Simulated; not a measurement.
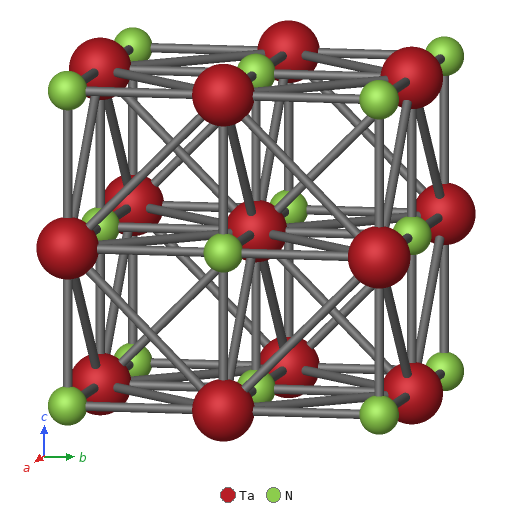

System: TaN, space group Fm-3m (No. 225). The picture shows the conventional cell.

Starting cell:
```xyz
2
Lattice="0.0000 2.1983 2.1983 2.1983 0.0000 2.1983 2.1983 2.1983 0.0000" Properties=species:S:1:pos:R:3 pbc="T T T"
Ta    2.1983    2.1983    2.1983
N     0.0000    0.0000    0.0000
```

Calculation: elements put in turn on all sites of one element of the given relaxed cell, each crystal relaxed again keeping its symmetry; energy over elements is per atom, over the elements' standard states; plane waves with PAW datasets, Γ-centred k mesh; energies extrapolated to zero smearing. Level: r2SCAN.

- wave cutoff: 500 eV

Crystals with magnetic elements were run with spin.

Describe the result: the formation energies of the crystals made by putting other elements on the sites of Ta. The cases: V; Mo; W; Nb.

The lowest is V, at −1.15 eV/atom; the next, Nb, is 0.05 eV/atom higher. In rising order: V (−1.15), Nb (−1.10), Mo (−0.08), W (0.30), in eV/atom. The volume per atom, in Å³, is 8.6 for V, 10.1 for Mo, 10.2 for W and 10.7 for Nb.

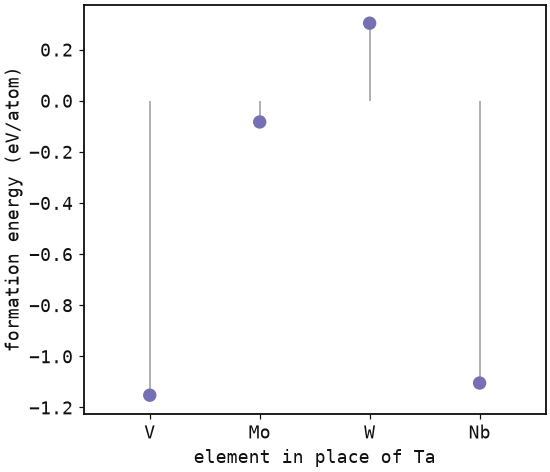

Limits of the calculation: another magnetic order may lie lower; no spin polarisation, a magnetic state may lie lower; odd electron count without spin; starting moments lost; state may not be the lowest.

Time and hardware: 5 timed runs behind this (r2SCAN cell relaxation; inputs of 2 atoms) took 18 s to 3.6 min of wall time each (median 24 s), on one thread of Arm Neoverse V1. Launch command: `dft run input.yaml --threads 1 --pin off --max-ram 2560MiB --backend cpu --events-out ev --progress --plain --runs-dir out`. The hosts were shared with other jobs. The program was a development build.
